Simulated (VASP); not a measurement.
Ge: single-point calculation (part 1 of 2)

The run: single-point calculation of Ge (Fd-3m, 8 atoms in the cell). Method and program: Kohn-Sham DFT of a periodic cell, PBEsol, VASP PAW PBE potentials, recommended, no spin polarisation (VASP 6.6.1).

The structure derives from an entry of the Crystallography Open Database. It belongs to a series of runs on one base structure; here: grid = ENCUT=300 dk=0.45 cell=2x2x1 ISMEAR=0 SIGMA=0.05 LREAL=Auto EDIFF=1e-06.

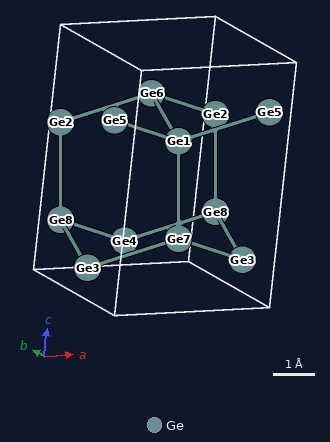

**Figure 1.** The structure as given in the input (ball-and-stick view of the reduced cell, seen slightly off an axis; atoms are numbered from 1 in the order of the input). An atom can appear more than once, as a periodic image. Near neighbours in the periodic cell (some may lie outside the picture): Ge has 4 Ge at 2.45 Å.

Key numbers:

- outcome: converged
- space group (tolerance 0.01 Å): Fd-3m (227)
- electrons treated: 112
- free energy: −39.4035 eV
- gap on the k-point mesh: none (metallic)
- pressure: −0.71 GPa
- largest force (length of the vector): 0.012 eV/Å
- hardware: 1 thread of AMD EPYC (Zen 5), 450 GiB of memory available, shared host

Remarks:

Settings noted for this run: grid = ENCUT=300 dk=0.45 cell=2x2x1 ISMEAR=0 SIGMA=0.05 LREAL=Auto EDIFF=1e-06. The settings depart from the standard set-up of this series, which can bear on the numbers.

INCAR:
```
SYSTEM = Ge
ALGO     = Fast           ! electronic algorithm
EDIFF    = 1E-6           ! SCF threshold, eV
ENCUT    = 300            ! plane-wave cutoff, eV
GGA      = PS             ! functional
ISIF     = 2              ! what is computed and relaxed
ISMEAR   = 0              ! smearing method
LASPH    = .TRUE.         ! aspherical terms in the spheres
LCHARG   = .FALSE.        ! write CHGCAR
LREAL    = Auto         
LWAVE    = .FALSE.        ! write WAVECAR
NBANDS   = 64             ! bands
NELM     = 120            ! most SCF steps
PREC     = Accurate       ! precision mode
SIGMA    = 0.05           ! smearing width, eV
```

KPOINTS:
```
k-points
0
G
  5 5 5
  0 0 0
```

POSCAR:
```
Ge
1.0
    0.0000000000      5.6578200000      5.6578200000
    5.6578200000      0.0000000000      5.6578200000
    2.8289100000      2.8289100000      0.0000000000
Ge
8
Direct
    0.3750000000      0.3750000000      0.7500000000
    0.3750000000      0.8750000000      0.7500000000
    0.8750000000      0.3750000000      0.7500000000
    0.8750000000      0.8750000000      0.7500000000
    0.2500000000      0.2500000000      0.5000000000
    0.2500000000      0.7500000000      0.5000000000
    0.7500000000      0.2500000000      0.5000000000
    0.7500000000      0.7500000000      0.5000000000
```

Command:
```bash
cat potpaw_PBE.64/Ge_d/POTCAR > POTCAR
mpirun -np 1 vasp_std > vasp.out
```

OSZICAR:
```
N       E                     dE             d eps       ncg     rms          rms(c)
DAV:   1     0.114470127004E+04    0.11447E+04   -0.40151E+04  4048   0.357E+03
DAV:   2     0.174165930636E+03   -0.97054E+03   -0.94616E+03  3456   0.887E+02
DAV:   3    -0.252520330382E+02   -0.19942E+03   -0.19250E+03  3784   0.224E+02
DAV:   4    -0.396320082492E+02   -0.14380E+02   -0.14225E+02  3888   0.694E+01
DAV:   5    -0.400027256259E+02   -0.37072E+00   -0.37017E+00  3864   0.122E+01    0.658E+00
RMM:   6    -0.395909464128E+02    0.41178E+00   -0.23848E-01  4113   0.325E+00    0.381E+00
RMM:   7    -0.393952014073E+02    0.19575E+00   -0.36726E-01  4235   0.338E+00    0.326E-01
RMM:   8    -0.394013953128E+02   -0.61939E-02   -0.46768E-02  4281   0.131E+00    0.172E-01
RMM:   9    -0.394033888672E+02   -0.19936E-02   -0.14636E-02  5404   0.571E-01    0.104E-01
RMM:  10    -0.394034800695E+02   -0.91202E-04   -0.12853E-03  4461   0.163E-01    0.303E-02
RMM:  11    -0.394035248137E+02   -0.44744E-04   -0.46776E-04  5264   0.861E-02    0.222E-02
RMM:  12    -0.394035311304E+02   -0.63167E-05   -0.67156E-05  4397   0.307E-02    0.886E-03
RMM:  13    -0.394035330701E+02   -0.19398E-05   -0.17374E-05  3131   0.150E-02    0.252E-03
RMM:  14    -0.394035333725E+02   -0.30241E-06   -0.46709E-06  2832   0.122E-02
   1 F= -.39403533E+02 E0= -.39403170E+02  d E =-.727164E-03
```

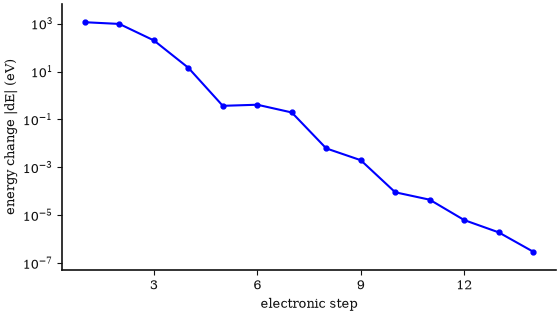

**Figure 2.** Convergence of the self-consistent field: energy change |dE| against the electronic step. It takes 14 electronic steps.

Parts of OUTCAR:
```
SYSTEM = Ge
   EDIFF = 1E-6
   ENCUT = 300
   GGA = PS
   ISIF = 2
   ISMEAR = 0
   LASPH = .TRUE.
   LREAL = Auto
   NELM = 120
   PREC = Accurate

 Found     27 irreducible k-points:

 Following reciprocal coordinates:
            Coordinates               Weight
  0.000000  0.000000  0.000000      1.000000
  0.200000  0.000000  0.000000      4.000000
  0.400000  0.000000  0.000000      4.000000
  0.200000  0.200000  0.000000      2.000000
  0.400000  0.200000  0.000000      4.000000
 -0.400000  0.200000  0.000000      4.000000
   k-points           NKPTS =     27   k-points in BZ     NKDIM =     27   number of bands    NBANDS=     64
   number of dos      NEDOS =    301   number of ions     NIONS =      8
   total plane-waves  NPLWV =  55296
   dimension x,y,z NGX =    48 NGY =   48 NGZ =   24
   dimension x,y,z NGXF=    96 NGYF=   96 NGZF=   48
   ions per type =               8
   NGX,Y,Z   is equivalent  to a cutoff of   9.97,  9.97,  9.97 a.u.
   NGXF,Y,Z  is equivalent  to a cutoff of  19.95, 19.95, 19.95 a.u.
 SYSTEM =  Ge
   PREC   = accura    normal or accurate (medium, high low for compatibility)
   ISTART =      0    job   : 0-new  1-cont  2-samecut
   ICHARG =      2    charge: 1-file 2-atom 10-const
   ISPIN  =      1    spin polarized calculation?
   LNONCOLLINEAR =      F non collinear calculations
   LSORBIT =      F    spin-orbit coupling
   LASPH  =      T    aspherical Exc in radial PAW
   ENCUT  =  300.0 eV  22.05 Ry    4.70 a.u.  11.30 11.30  5.65*2*pi/ulx,y,z
   NELM   =    120;   NELMIN=  2; NELMDL= -5     # of ELM steps
   EDIFF  = 0.1E-05   stopping-criterion for ELM
   LREAL  =      T    real-space projection
   EDIFFG = 0.1E-04   stopping-criterion for IOM
   NSW    =      0    number of steps for IOM
   IBRION =     -1    ionic relax: 0-MD 1-quasi-New 2-CG
   NFREE  =      0    steps in history (QN), initial steepest desc. (CG)
   ISIF   =      2    stress and relaxation
   ISYM   =      2    0-nonsym 1-usesym 2-fastsym
   POTIM  = 0.5000    time-step for ionic-motion
   TEBEG  =    0.0;   TEEND  =   0.0 temperature during run
   PSTRESS=    0.0 pullay stress
   NELECT =     112.0000    total number of electrons
   NUPDOWN=      -1.0000    fix difference up-down
   EMIN   =  10.00;   EMAX   =-10.00  energy-range for DOS
   EFERMI =   0.00;   METHOD = LEGACY
   ISMEAR =     0;   SIGMA  =   0.05  broadening in eV -4-tet -1-fermi 0-gaus
   EFERMI_NEDOS =   21; number of points for ismear=-14 and -15
   IALGO  =     68    algorithm
   IMIX   =      4    mixing-type and parameters
     AMIX     =   0.40;   BMIX     =  1.00
     AMIX_MAG =   1.60;   BMIX_MAG =  1.00
  volume/ion in A,a.u.               =      22.64       152.78
  Fermi-wavevector in a.u.,A,eV,Ry     =   1.394756  2.635708 26.468033  1.945346
  Thomas-Fermi vector in A             =   2.518275
   LORBIT       =      0    0 simple, 1 ext, 2 COOP (PROOUT), +10 PAW based schemes
   GGA     = PS    functional components
   LHFCALC =     F    Hartree Fock is set to
   AEXX    =    0.0000 exact exchange contribution
   IVDW    =     0    specifies the selected vdW correction
   LEPSILON=     F    determine dielectric tensor
   LRPA    =     F    only Hartree local field effects (RPA)
 non-spin polarized calculation
 RMM-DIIS sequential band-by-band and
 Gauss-broadening in eV      SIGMA  =   0.05
  energy-cutoff  :      300.00
  volume of cell :      181.11
 maximum number of plane-waves:      2162
 NGX is ok and might be reduce to    48
   NGX = 23   NGY = 23   NGZ = 11

 number of electron     111.9999686 magnetization

 Free energy of the ion-electron system (eV)
  ---------------------------------------------------
  ext. energy  EPLUGINS =         0.00000000
  ---------------------------------------------------
  free energy    TOTEN  =       -39.40353337 eV

  energy without entropy =      -39.40280621  energy(sigma->0) =      -39.40316979

 E-fermi :   4.8850     XC(G=0): -10.1261     alpha+bet :-10.4155

 val. band max:        4.8649426392   @ k =   0.0000   0.0000   0.0000
 cond. band min:       4.9831656191   @ k =   0.0000   0.0000   0.0000
 fundamental gap:      0.1182229799
 Fermi energy:         4.8850106111

 k-point     1 :       0.0000    0.0000    0.0000
  band No.  band energies     occupation
      1     -19.9370      2.00000
      2     -19.9332      2.00000
      3     -19.9253      2.00000
      4     -19.9253      2.00000
      5     -19.9235      2.00000
      6     -19.9235      2.00000
      7     -19.9045      2.00000
      8     -19.9007      2.00000
      9     -19.9004      2.00000
     10     -19.8854      2.00000
     11     -19.8854      2.00000
     12     -19.8663      2.00000
     13     -19.8630      2.00000
     14     -19.8511      2.00000
     15     -19.8472      2.00000
     16     -19.8240      2.00000
     17     -19.8240      2.00000
     18     -19.8217      2.00000
     19     -19.8217      2.00000
     20     -19.7467      2.00000
     21     -19.7467      2.00000
     22     -19.6940      2.00000
     23     -19.6899      2.00000
     24     -19.6882      2.00000
     25     -19.6882      2.00000
     26     -19.6854      2.00000
     27     -19.6854      2.00000
     28     -19.6752      2.00000
     29     -19.6752      2.00000
     30     -19.6558      2.00000
     31     -19.6519      2.00000
     32     -19.6516      2.00000
     33     -19.6406      2.00000
     34     -19.6374      2.00000
     35     -19.6131      2.00000
     36     -19.6131      2.00000
     37     -19.6111      2.00000
     38     -19.6111      2.00000
     39     -19.5998      2.00000
     40     -19.5960      2.00000
     41      -7.9341      2.00000
     42      -5.8359      2.00000
     43      -5.8359      2.00000
     44      -4.0398      2.00000
     45      -4.0383      2.00000
     46      -2.7640      2.00000
     47      -2.7640      2.00000
     48       1.7743      2.00000
     49       1.7767      2.00000
     50       3.4533      2.00000
     51       3.4533      2.00000
     52       3.4561      2.00000
     53       3.4561      2.00000
     54       4.8553      1.59966
     55       4.8622      1.48057
     56       4.8623      1.47907
     57       4.8649      1.42970
     58       4.9832      0.00550
     59       4.9832      0.00550
     60       5.5274      0.00000
     61       5.5282      0.00000
     62       7.3933      0.00000
     63       7.3936      0.00000
     64       7.3973      0.00000

 k-point     2 :       0.2000    0.0000    0.0000
  band No.  band energies     occupation
      1     -19.9420      2.00000
      2     -19.9356      2.00000
      3     -19.9326      2.00000
      4     -19.9256      2.00000
      5     -19.9251      2.00000
      6     -19.9238      2.00000
      7     -19.9081      2.00000
      8     -19.9063      2.00000
      9     -19.9008      2.00000
     10     -19.8862      2.00000
     11     -19.8741      2.00000
     12     -19.8598      2.00000
     13     -19.8579      2.00000
     14     -19.8549      2.00000
     15     -19.8257      2.00000
     16     -19.8234      2.00000
     17     -19.8229      2.00000
     18     -19.8164      2.00000
     19     -19.8157      2.00000
     20     -19.7654      2.00000
     21     -19.7301      2.00000
     22     -19.7185      2.00000
     23     -19.7028      2.00000
     24     -19.6897      2.00000
     25     -19.6877      2.00000
     26     -19.6851      2.00000
     27     -19.6790      2.00000
     28     -19.6782      2.00000
     29     -19.6730      2.00000
     30     -19.6626      2.00000
     31     -19.6606      2.00000
     32     -19.6559      2.00000
     33     -19.6329      2.00000
     34     -19.6305      2.00000
     35     -19.6138      2.00000
     36     -19.6117      2.00000
     37     -19.6090      2.00000
     38     -19.6039      2.00000
     39     -19.5973      2.00000
     40     -19.5962      2.00000
     41      -7.8117      2.00000
     42      -6.2143      2.00000
     43      -5.7749      2.00000
     44      -4.7120      2.00000
     45      -3.2872      2.00000
     46      -2.6729      2.00000
     47      -2.1357      2.00000
     48       1.4080      2.00000
     49       1.8915      2.00000
     50       2.4959      2.00000
     51       2.9838      2.00000
     52       3.2171      2.00000
     53       3.5399      2.00000
     54       3.5427      2.00000
     55       4.6303      2.00000
     56       4.6330      2.00000
     57       5.0668      0.00000
     58       5.6087      0.00000
     59       5.8520      0.00000
     60       5.9573      0.00000
     61       6.3601      0.00000
     62       7.7059      0.00000
     63       7.7104      0.00000
     64       7.9987      0.00000
```
